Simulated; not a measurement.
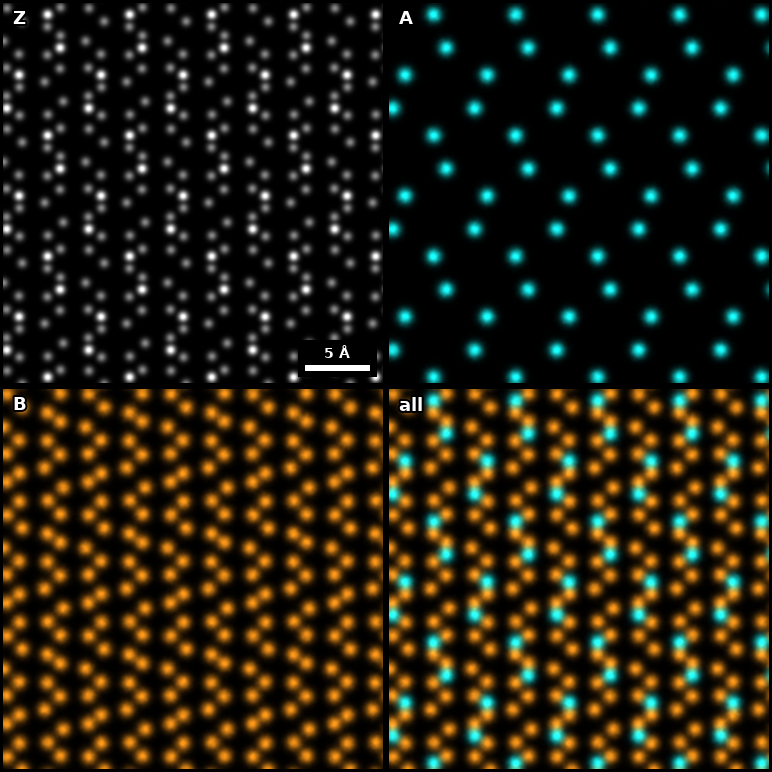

GeCl$_{4}$ (P2_1/c, No. 14) along [100]. Panel Z: Simulation: incoherent imaging, intensity Z^1.7 per atom, probe width 0.50 Å, thin sample. The display is stretched by a gamma of 0.65; percentages refer to the linear signal. The other panels are simulated element maps (the number of atoms of one element along the beam, blurred by 0.9 Å, with counting noise; each on its own scale, no channelling); the last overlays them. Atomic positions: coordinates from a relaxation with DFT PBE+D3(BJ), scalar-relativistic, plane waves, PAW.

```xyz
20
Lattice="9.6930 0.0000 0.0000 0.0000 6.4739 0.0000 -2.1134 0.0000 9.5417" Properties=species:S:1:pos:R:3 pbc="T T T"
Ge    1.0945    3.7275    6.0827
Ge    5.4284    0.4905    8.2299
Ge    6.4851    2.7464    3.4590
Ge    2.1512    5.9834    1.3119
Cl    1.9723    2.7219    4.4171
Cl    6.6640    5.9589    0.3538
Cl    5.6074    3.7519    5.1247
Cl    0.9156    0.5150    9.1879
Cl    2.4618    3.7110    7.7242
Cl    4.0611    0.4741    6.5884
Cl    5.1178    2.7629    1.8175
Cl    3.5185    5.9998    2.9534
Cl   -0.7008    2.7173    6.6526
Cl    7.2237    5.9543    7.6600
Cl    8.2804    3.7565    2.8892
Cl    0.3559    0.5196    1.8817
Cl    0.6268    5.7418    5.5461
Cl    5.8961    2.5049    8.7665
Cl    6.9528    0.7320    3.9956
Cl    1.6835    3.9690    0.7752
```

**Which element does each lettered map show?**

A: Ge, B: Cl. The projected cell (6.47 × 9.54 Å, 90°) holds 20 columns: 16 of Cl and 4 of Ge. No column is shared by two of the mapped elements.

Cost: the PBE+D3(BJ) cell relaxation behind this (20 atoms in its input) took 55 s of wall time on 4 threads of Intel Xeon 6975P-C (Granite Rapids), with a peak memory of 1.8 GiB. Command: `dft run input.yaml --threads 4 --pin off --max-ram 9216MiB --backend cpu --events-out ev --progress --plain --runs-dir out`. The host was shared, and the program was a development build.
